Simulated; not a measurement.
Cell and atoms:

```xyz
16
Lattice="5.0381 0.0000 0.0000 0.0000 3.1249 0.0000 -0.0065 0.0000 11.8208" Properties=species:S:1:pos:R:3 pbc="T T T"
Al    2.5169    1.5625    2.7943
Al    2.5136    1.5625    8.2047
Al    5.0293    1.5625   10.0029
Al    5.0326    1.5625    4.5925
Al    5.0325    0.0000    1.9049
Al    5.0293    0.0000    7.3153
Ga    2.5157    0.0000   10.9156
Ga    2.5189    0.0000    5.5052
N     4.4744    0.0000   10.9150
N     4.4776    0.0000    5.5046
N     4.4190    1.5625    2.7950
N     4.4157    1.5625    8.2054
N     1.8818    1.5625    9.9716
N     1.8851    1.5625    4.5612
N     1.8967    0.0000    1.9362
N     1.8935    0.0000    7.3466
```

**Say what kind of structure these coordinates give.**

The material is Al$_{3}$GaN$_{4}$. Its lattice is primitive monoclinic, its space group Pm (No. 6). There are 16 atoms in the cell: 6 Al, 2 Ga, 8 N. Ga takes two kinds of site: 1a with three N in a trigonal pyramidal arrangement at 1.93 to 1.96 Å; 1a with four N in a tetrahedral arrangement at 1.93 to 1.96 Å. Counting atoms within bonding range gives coordination numbers of Al 3 to 4 (mean 3.8) and N 3 to 4 (mean 3.8). The contacts within bonding distance build Al3GaN4 layers parallel to (001).

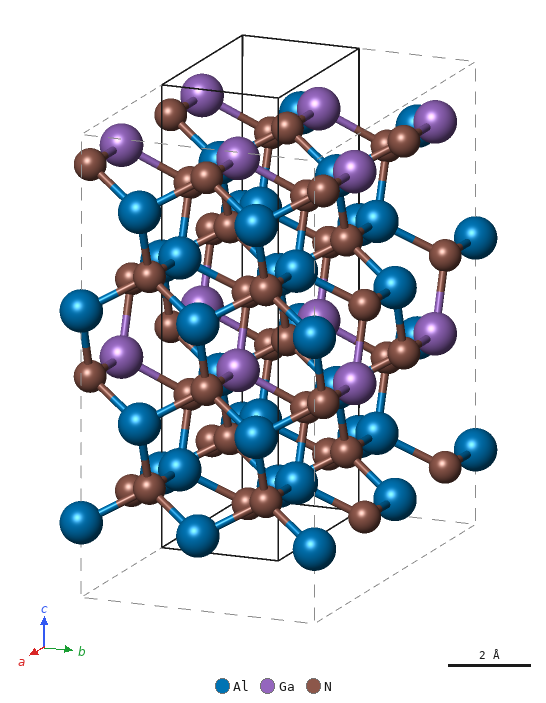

View slightly off an axis, drawn as a ball-and-stick model. The conventional unit cell (solid box) is repeated to 2×2×1 cells.

The model was built from a structure listed in the Materials Project. The crystal was then opened or pressed together across a cut. It was run through an electronic-structure code as a DFT input.

At this level of theory the run's own cell isn't at rest (stretched, at -5 GPa and force components up to 1.5 eV/Å), so its distances can differ from those at equilibrium, the more so the softer the solid.

Timing: the r2SCAN single point behind this (16 atoms in its input) needed 34 s (wall time) on 2 threads of Arm Neoverse V1, with a peak memory of 0.81 GiB. Command: `dft run input.yaml --threads 2 --pin off --max-ram 5120MiB --backend cpu --events-out ev --progress --plain --runs-dir out`. The host was shared, and the program was a development build.
